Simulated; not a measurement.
Consider AgBr.

Input file:

```
crystal:
  lattice:
    - [0.0, -2.88605, -2.88605]
    - [2.88605, 0.0, -2.88605]
    - [2.88605, -2.88605, 0.0]
  atoms:
    - { symbol: Ag, position: [0.0, 0.0, 0.0] }
    - { symbol: Br, position: [0.5, 0.5, 0.5] }
basis:
  ecutwfc: 420
kpoints:
  mp_grid: { grid: [10, 10, 10] }
hamiltonian:
  xc: pbesol
scf:
  occupations: { method: gaussian, width: 0.02 }
output:
  forces: true
  stress: true
  eigenvalues: true
  write_density: true
  write_potential: true
  elf: true
  volumetric_format: npy
relax:
  adjacent_minimum: "off"
  f_tol: 0.005
  max_steps: 80
  cell: { stress_tol: 0.05 }
```

Command:

```sh
dft run input.yaml --threads 2 --pin off --max-ram 5120MiB --backend cpu --events-out ev --progress --plain --runs-dir out
```

Below, planes, directions and counts refer to the conventional cell (a = 5.67 Å, b = 5.67 Å, c = 5.67 Å, α = 90.00°, β = 90.00°, γ = 90.00°).

The fields are those of the run's last geometry, not of the input's.

Space group Fm-3m.

All numbers below come from DFT PBEsol, scalar-relativistic, plane waves, PAW.

Q: What will maps of the valence pseudo-density and electron localisation function show?

A: Ag–Br (2.84 Å): the density is about 0.24 e/Å³ at the midpoint; the ELF is about 0.20 at the midpoint.

Q: Metal or insulator at this level of theory?

A: It is gapped, with a Kohn–Sham gap of 0.50 eV on the k-point mesh (the band edges may lie off the mesh, which would make the gap smaller).

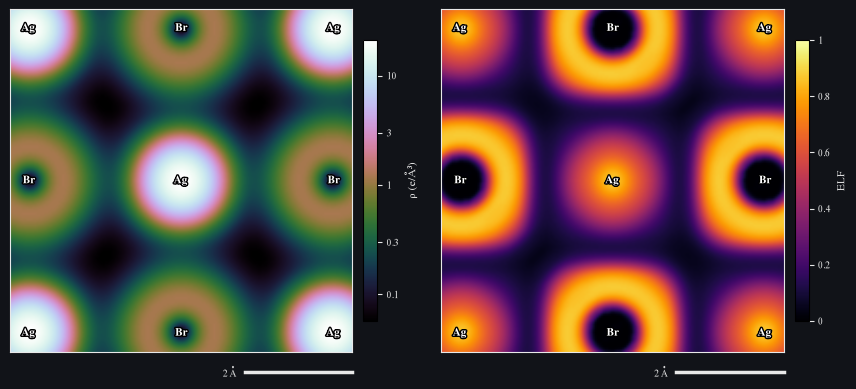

Computed valence pseudo-density and electron localisation function on the (010) plane of the conventional cell, in this order. 

In a PAW calculation such maps are meaningful between the atoms, not at the nuclei.

Cost: a run of the PBEsol cell relaxation behind this (2 atoms in its input) needed 3.3 s of wall time on 2 threads of Intel Xeon 6975P-C (Granite Rapids), with a peak memory of 0.39 GiB. The host was shared, and the program was a development build.
